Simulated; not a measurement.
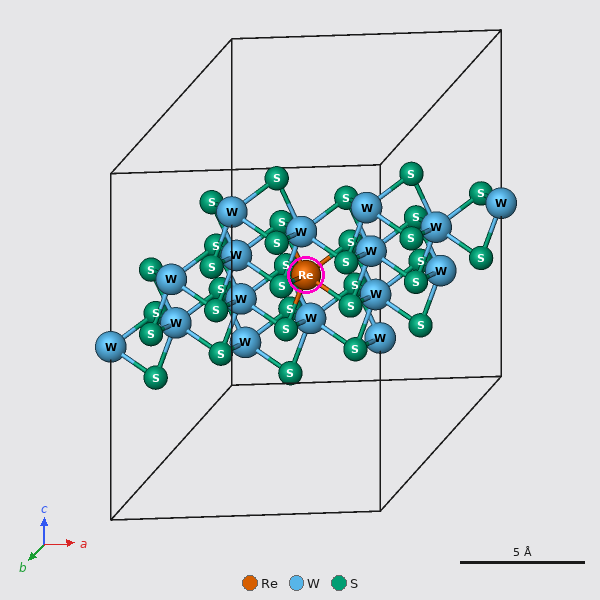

Figure: ball-and-stick view from a general direction. One supercell is framed, with atoms on its boundary repeated. The host is WS2, in a cell of 36 sites, and the cell carries a charge of +1. A ring marks the defect's site.

> Describe the defect.

Rhenium on a tungsten site (a substitutional impurity). It is bonded to six S in a trigonal prismatic arrangement at about 2.4 Å. Not all metal-metal contacts are counted.

Calculation details: DFT PBE+D3(BJ), scalar-relativistic, plane waves, PAW; wavefunction cutoff 420 eV, Brillouin-zone sampling on a 2×2×2 mesh, Gaussian smearing of 0.01 eV, collinear spins.

> Is the defect magnetic?

No net moment.

The atoms were relaxed in the host's cell with DFT PBE+D3(BJ), scalar-relativistic, plane waves, PAW.

Time and hardware: the PBE+D3(BJ) relaxation behind this (36 atoms in its input) took 2.1 min on 4 threads of Arm Neoverse V2, with a peak memory of 6.6 GiB. The machine was shared with other jobs. The program was a development build.
